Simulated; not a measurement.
System: GeSe₂, space group I-42d (No. 122).

The given structure:
```yaml
crystal:
  lattice:
    - [-2.96832, 2.96832, 4.78565]
    - [2.96832, -2.96832, 4.78565]
    - [2.96832, 2.96832, -4.78565]
  atoms:
    - { symbol: Ge, position: [0.75000, 0.25000, 0.50000] }
    - { symbol: Ge, position: [0.00000, 0.00000, 0.00000] }
    - { symbol: Se, position: [0.63704, 0.62500, 0.51204] }
    - { symbol: Se, position: [0.37500, 0.88704, 0.01204] }
    - { symbol: Se, position: [0.87500, 0.36296, 0.98796] }
    - { symbol: Se, position: [0.11296, 0.12500, 0.48796] }
```

Computed with an electronic-structure code: volume and cell lengths of one structure relaxed by several density functionals; plane waves with PAW datasets, Γ-centred k mesh. All runs: no spin polarisation.

```
       setting     value
   occupations  Gaussian
smearing width   0.02 eV
```

The space group named is that of the starting cell.

Describe the result: the volume by functional. The cases: PBE+D3(BJ); PBE; LDA.

LDA gives 25.15 Å³/atom, PBE+D3(BJ) 26.36 Å³/atom and PBE 29.52 Å³/atom.

| functional | volume (Å³/atom) | gap on the k mesh (eV) |
| --- | --- | --- |
| PBE+D3(BJ) | 26.36 | 1.195 |
| PBE | 29.52 | 1.629 |
| LDA | 25.15 | 1.036 |

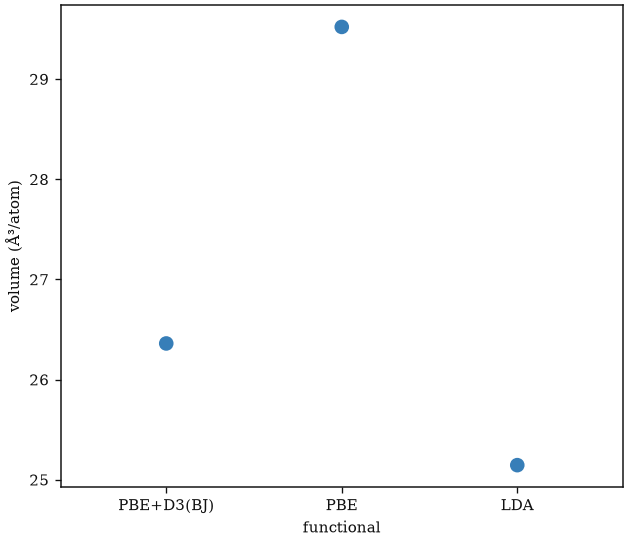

Wall times with 6 atoms in the input, where recorded: PBE cell relaxation, 38 s on 4 threads of Arm Neoverse V1; LDA cell relaxation, 4.1 min on one thread of AMD EPYC (Zen 3); PBE+D3(BJ) cell relaxation, 5.6 min on one thread of AMD EPYC (Zen 3). Each time covers all that its run computed. The hosts were shared, so the times are rough. The program was a development build.
